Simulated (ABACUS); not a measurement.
System: SiRu (space group Pm-3m).

Computed with ABACUS 3.10.1: DFT in plane waves or numerical atomic orbitals with pseudopotentials, no spin polarisation; energies at scaled volumes of the given cell, shape and fractions fixed, counted from the fit's minimum, third-order Birch-Murnaghan fit. All runs: no spin polarisation.

- occupations: Fermi–Dirac
- smearing width: 0.05 eV

Settings that differ: PBEsol: density cutoff 4570 eV, wave cutoff 1140 eV, k mesh 9×9×9, potentials PseudoDojo-NC-SR-0.4.1-PBEsol-standard; LDA: density cutoff 4840 eV, wave cutoff 1210 eV, k mesh 7×7×7, potentials PseudoDojo-NC-SR-0.4.1-LDA-stringent.

Predict the pressure against volume, with one curve for each functional. The cases: PBEsol; LDA.

The fitted equilibrium volumes, smallest first, are LDA 12.176, PBEsol 12.344 Å³/atom. The fitted bulk moduli, smallest first, are PBEsol 278.3, LDA 278.6 GPa. For PBEsol, the pressure falls from 18.01 GPa at volume 11.66 Å³/atom to −15.20 GPa at 13.14 Å³/atom, and changes sign near 12.34 Å³/atom. For LDA, the pressure falls from 13.14 GPa at volume 11.66 Å³/atom to −18.33 GPa at 13.14 Å³/atom, and changes sign near 12.18 Å³/atom.

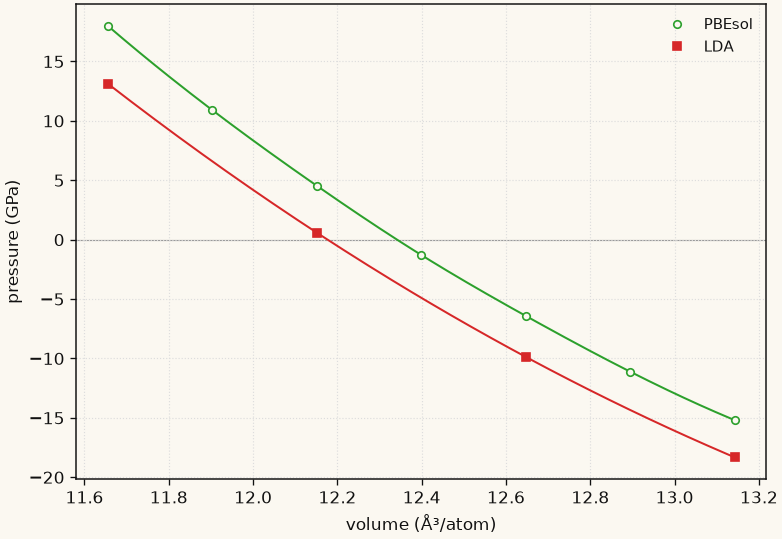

Wall-clock times with 2 atoms in the input, where recorded: LDA equation of state (4 runs), 4.4 to 4.6 s each; PBEsol equation of state (8 runs), 5.5 to 57 s each. They ran on 4 MPI ranks of AMD EPYC 7R43 (Zen 3). Launch command of the longest: `OMP_NUM_THREADS=1 mpirun -np 4 abacus > log`. Each time covers all that its run computed. The hosts were shared with other jobs, which can slow a run.
